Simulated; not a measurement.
Given this structure:

```yaml
crystal:
  lattice:
    - [3.14700, 0.00000, 0.00000]
    - [0.00000, 3.14700, 0.00000]
    - [0.00000, 0.00000, 3.14700]
  atoms:
    - { symbol: Zn, position: [0.00000, 0.00000, 0.00000] }
    - { symbol: Au, position: [0.50000, 0.50000, 0.52860] }
```

> Interpret the file: composition, symmetry and coordination.

The solid is ZnAu. The symmetry is that of P4mm (No. 99), on a primitive tetragonal lattice. Atoms per cell: 2 (1 Zn, 1 Au). Each Zn is bonded to eight Au in a cubic arrangement at 2.67 to 2.78 Å. Around each Au lie eight Zn in a cubic arrangement at 2.67 to 2.78 Å. The bonds build a three-dimensional framework.

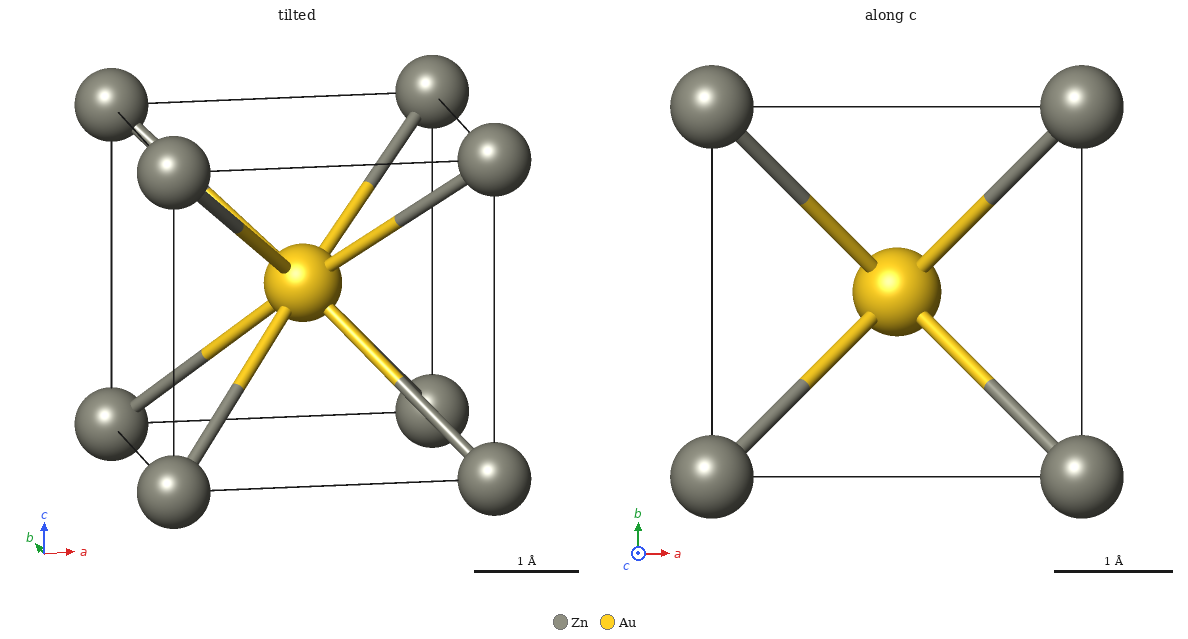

The figure gives a ball-and-stick picture of the atoms, viewed slightly off an axis and along the c axis. One conventional unit cell is framed, with atoms on its boundary repeated.

Provenance: a structure as deposited in the Crystallography Open Database. The cell was then strained or its atoms displaced on purpose. It went into a calculation with the program.

At this level of theory the cell isn't at rest (compressed, at 5 GPa), so its distances can differ from those at equilibrium, the more so the softer the solid.

Run time: the PBE single point behind this (2 atoms in its input) took 17 s on one thread (processor not recorded). The command was `dft run input.yaml --threads 1 --pin off --max-ram 1331MiB --backend cpu --events-out ev --progress --plain --runs-dir out`. The program was a development build.
